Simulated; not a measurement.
BiTe: several calculations on one system

Part 1: Vibrations

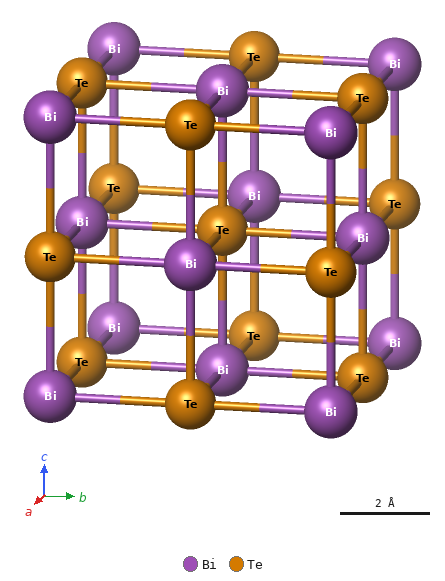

Lattice vibrations of crystalline BiTe, space group Fm-3m (No. 225), at the zone centre. A ball-and-stick model of the conventional cell (4 times the calculation's cell), seen slightly off an axis. Lengths and directions refer to the drawn axes.

Theory: DFT PBE, scalar-relativistic, plane waves, PAW.

The input:
```yaml
crystal:
  lattice:
    - [0.0, 3.2548539405, 3.2548539405]
    - [3.2548539405, 0.0, 3.2548539405]
    - [3.2548539405, 3.2548539405, 0.0]
  atoms:
    - { symbol: Bi, position: [0.0, 0.0, 0.0] }
    - { symbol: Te, position: [0.5, 0.5, 0.5] }
basis:
  ecutwfc: 420
kpoints:
  mp_grid: { grid: [12, 12, 12] }
hamiltonian:
  xc: pbe
scf:
  occupations: { method: fermi_dirac, width: 0.15 }
output:
  eigenvalues: true
phonons:
  method: dfpt
  eigenvectors: true
```

Run as
```bash
dft run input.yaml --threads 1 --pin off --max-ram 3072MiB --backend cpu --events-out ev --progress --plain --runs-dir out
```

The frequencies depend somewhat on the k-mesh and the smearing.

**Which optical modes does it have, at what frequencies, and is it stable there?**

The calculation's cell holds 2 atoms, so there are 3 optical modes, in 1 level. The optical modes span T₁u. No level is unstable.

```csv
level,symmetry,frequency (cm⁻¹),activity
1,T₁u,85,infrared-active
```

In this calculation the crystal has no gap, so free carriers would screen its infrared response.

The displacement patterns (one member of each degenerate set):

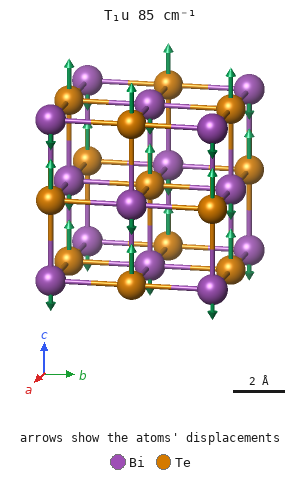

Part 2: Vibrations

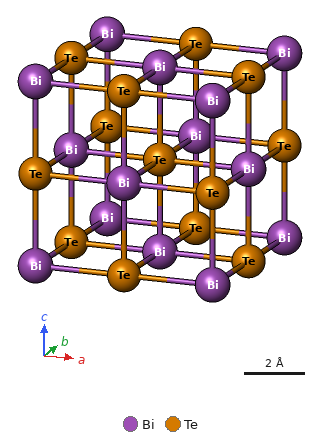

Normal modes of a crystal of BiTe, space group Fm-3m (No. 225), at the zone centre. Style: ball-and-stick. Shown: the conventional cell (4 times the calculation's cell), slightly off an axis. Lengths and directions refer to the drawn axes.

All numbers below come from DFT r2SCAN, scalar-relativistic, plane waves, PAW.

The input:
```yaml
crystal:
  lattice:
    - [0.0, 3.2373492742, 3.2373492742]
    - [3.2373492742, 0.0, 3.2373492742]
    - [3.2373492742, 3.2373492742, 0.0]
  atoms:
    - { symbol: Bi, position: [0.0, 0.0, 0.0] }
    - { symbol: Te, position: [0.5, 0.5, 0.5] }
basis:
  ecutwfc: 500
kpoints:
  mp_grid: { grid: [12, 12, 12] }
hamiltonian:
  xc: r2scan
scf:
  occupations: { method: fermi_dirac, width: 0.15 }
output:
  eigenvalues: true
phonons:
  method: dfpt
  eigenvectors: true
```

Run as
```bash
dft run input.yaml --threads 1 --pin off --max-ram 3072MiB --backend cpu --events-out ev --progress --plain --runs-dir out
```

The frequencies depend somewhat on the k-mesh and the smearing.

Question: Give the spectrum at this point.

Answer: The calculation's cell holds 2 atoms, so there are 3 optical modes, in 1 level. The optical modes span T₁u. No level is unstable.

| level | symmetry | frequency (cm⁻¹) | activity |
| --- | --- | --- | --- |
| 1 | T₁u | 91 | infrared-active |

In this calculation the crystal has no gap, so free carriers would screen its infrared response.

The displacement patterns (one member of each degenerate set):

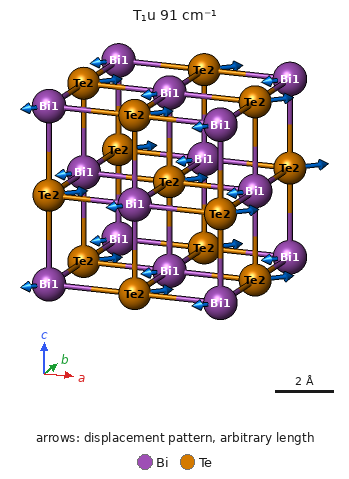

Part 3: Softest mode

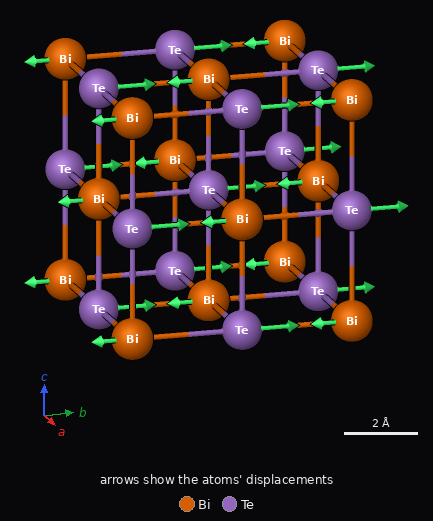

The lowest optical mode of a crystal of BiTe, space group Fm-3m (No. 225), at the zone centre. The green arrows give the relative displacements of the atoms. The picture is a ball-and-stick view of the conventional cell (4 times the calculation's cell), seen slightly off an axis. Lengths and directions refer to the drawn axes.

All numbers below come from DFT LDA, scalar-relativistic, plane waves, PAW. (plane-wave cutoff 420 eV; k-point mesh 12 × 12 × 12; occupations fermi dirac; smearing width 0.15 eV; no spin polarisation)

The frequencies depend somewhat on the k-mesh and the smearing.

### Is this crystal at a minimum with respect to the drawn distortion?

Yes: this softest mode has a real frequency, and so have all others here. That speaks for this wave vector alone: the rest of the zone isn't judged here. This is the T₁u mode (triply degenerate; one member of the set is drawn) at 100 cm⁻¹, the only optical level, infrared-active by symmetry. The Te sublattice moves against the Bi sublattice, along b; it stretches short Bi–Te bonds (3.18 Å); the kinetic energy is shared as Te 62 %, Bi 38 %. In this calculation the crystal has no gap, so free carriers would screen its infrared response.

Wall-clock times: PBE phonon run, 38 s on one thread of Intel Xeon 6975P-C (Granite Rapids); LDA phonon run, 48 s on one thread of Intel Xeon at 2.7 GHz; r2SCAN phonon run, 4 min on one thread of Intel Xeon at 2.7 GHz. Each time covers all that its run computed. The hosts were shared, so the times are rough. The program was a development build.
